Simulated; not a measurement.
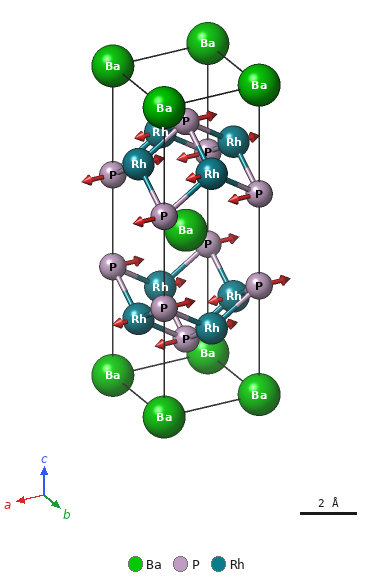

One vibrational mode of a crystal of BaP₂Rh₂ at the zone centre. Displacements are drawn as red arrows; their common scale and sign are arbitrary. The picture is a ball-and-stick view of the conventional cell (2 times the calculation's cell), seen from a free direction. Lengths and directions refer to the drawn axes. Only the shorter bonds are drawn.

Theory: DFT PBEsol, scalar-relativistic, plane waves, PAW. Settings: plane-wave cutoff 420 eV; k-point mesh 12 × 12 × 12; occupations fermi dirac; smearing width 0.15 eV; no spin polarisation.

The frequencies depend somewhat on the k-mesh and the smearing.

What mode is this, and where does it lie in the spectrum?

This is the E_g mode (doubly degenerate; one member of the set is drawn) at 24.8 meV, optical level 4 of 8, counted from below, Raman-active by symmetry. The Ba atoms stay at rest; all motion is along a; atoms of one kind move against one another, with no net shift of any sublattice; the kinetic energy is shared as Rh 61 %, P 39 %.

Cost: the PBEsol phonon run behind this took 7.4 min on 2 threads of Intel Xeon Platinum 8488C (Sapphire Rapids), with a peak memory of 3.2 GiB. Launch command: `dft run input.yaml --threads 2 --pin off --max-ram 7168MiB --backend cpu --events-out ev --progress --plain --runs-dir out`. The host was shared with other jobs. The program was a development build.
